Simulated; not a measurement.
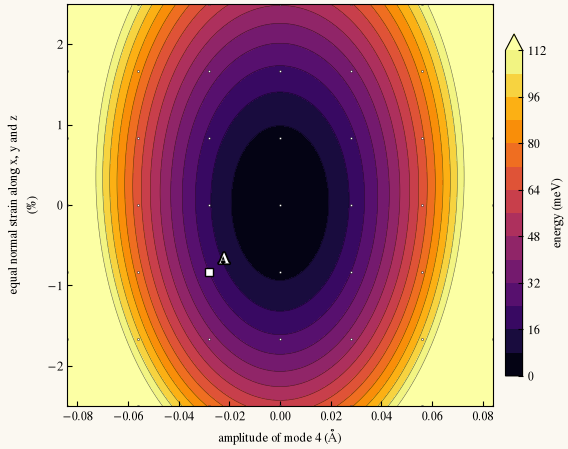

Ge (Fd-3m, No. 227; 2 atoms in the cell). The energy is mapped over a normal mode and a strain (zone-centre modes of the 2-atom cell of this scan) (x, y and z along the cube axes). First axis: amplitude of mode 4 (283 cm⁻¹), largest displacement in the unstrained cell. Second axis: equal normal strain along x, y and z. Nothing is relaxed (the pattern is fixed in fractional coordinates). The scan uses a 7 × 7 grid; 28 points were computed and 21 follow by symmetry. Points are written as (first, second). All energies are given in meV per cell relative to the lowest grid point. 3 points of the grid have a gap on the k-mesh. The calculation used an electronic-structure code, DFT PBEsol, scalar-relativistic, plane waves, PAW. Settings: cutoff 420 eV, k-mesh 14×14×14, gaussian smearing 0.15 eV, no spin polarisation.

In the figure: filled contours, dots at the grid points, one colour for all values above the top of the scale, the point A. Between grid points the surface is interpolated.

Is A at rest? If not, where is it pushed?

A, at (−0.028 Å, −0.83 %), is not a stationary point. The computed force is 1300 meV for each Å towards larger values of the first coordinate and 16 meV for each 1 % towards larger values of the second coordinate.

PAW datasets: the set soft_1.

Cost: the run behind this (2 atoms in its input) took 7.1 min of wall time on one thread of Intel Xeon Platinum 8259CL (Skylake/Cascade Lake). The command was `dft run input.yaml --threads 1 --pin off --max-ram 2048MiB --backend cpu --events-out ev --progress --plain --runs-dir out`. The host was shared with other jobs. The program was a development build.
